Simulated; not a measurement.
System: HgTe (space group F-43m).

Computed with an electronic-structure code: plane-wave DFT, no spin polarisation; energies at scaled volumes of the given cell, shape and fractions fixed, counted from the fit's minimum, third-order Birch-Murnaghan fit. All runs: no spin polarisation.

occupations Fermi–Dirac; smearing width 0.05 eV; potentials built-in PAW.

Settings that differ: r2SCAN0: density cutoff 2000 eV, wave cutoff 500 eV, k mesh 4×4×4; PBEsol + D3(BJ): density cutoff 1680 eV, wave cutoff 420 eV, k mesh 7×7×7; r2SCAN50: density cutoff 2000 eV, wave cutoff 500 eV, k mesh 4×4×4.

What does the calculation give for the pressure against volume, with one curve for each functional? The cases: r2SCAN0; PBEsol + D3(BJ); r2SCAN50.

The fitted equilibrium volumes, smallest first, are PBEsol + D3(BJ) 33.234, r2SCAN50 34.113, r2SCAN0 34.816 Å³/atom. The fitted bulk moduli, smallest first, are r2SCAN0 44.4, PBEsol + D3(BJ) 47.6, r2SCAN50 48.6 GPa. For r2SCAN0, the pressure falls from 6.33 GPa at volume 31.22 Å³/atom to −0.49 GPa at 35.21 Å³/atom, and changes sign near 34.82 Å³/atom. For PBEsol + D3(BJ), the pressure falls from 3.48 GPa at volume 31.22 Å³/atom to −2.37 GPa at 35.21 Å³/atom, and changes sign near 33.24 Å³/atom. For r2SCAN50, the pressure falls from 5.33 GPa at volume 31.22 Å³/atom to −1.43 GPa at 35.21 Å³/atom, and changes sign near 34.12 Å³/atom.

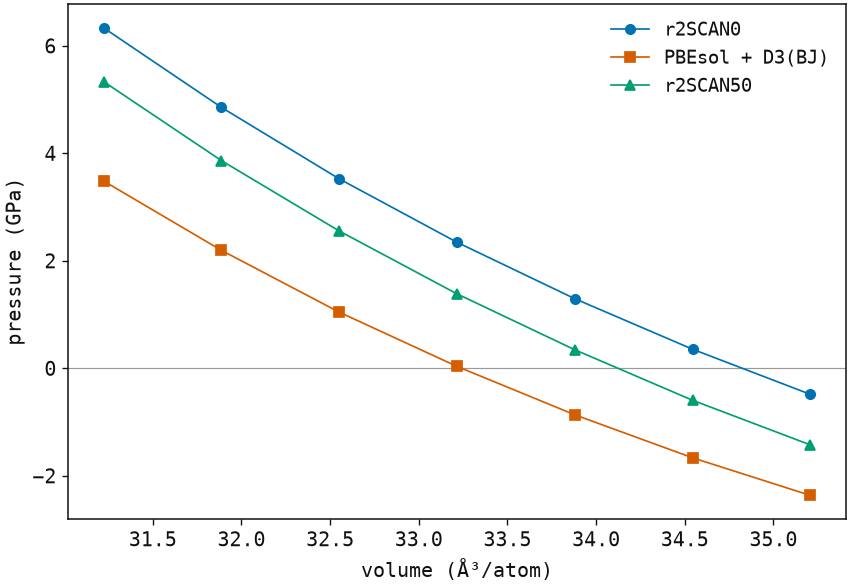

Note: coarse k mesh (r2SCAN0, r2SCAN50); spin-orbit coupling left out, heavy elements.

Wall-clock times with 2 atoms in the input: PBEsol+D3(BJ) single point (7 runs), 1.1 to 1.6 s each; PBEsol+D3(BJ) equation of state, 9.2 s; r2SCAN50 single point (7 runs), 17 to 20 s each; r2SCAN0 single point (7 runs), 25 to 32 s each; r2SCAN50 equation of state, 2.1 min; r2SCAN0 equation of state, 3.2 min. They ran on 2 threads of various Intel Xeon processors. The times give a sense of scale, and aren't a controlled comparison. The hosts were shared, and the program was a development build.
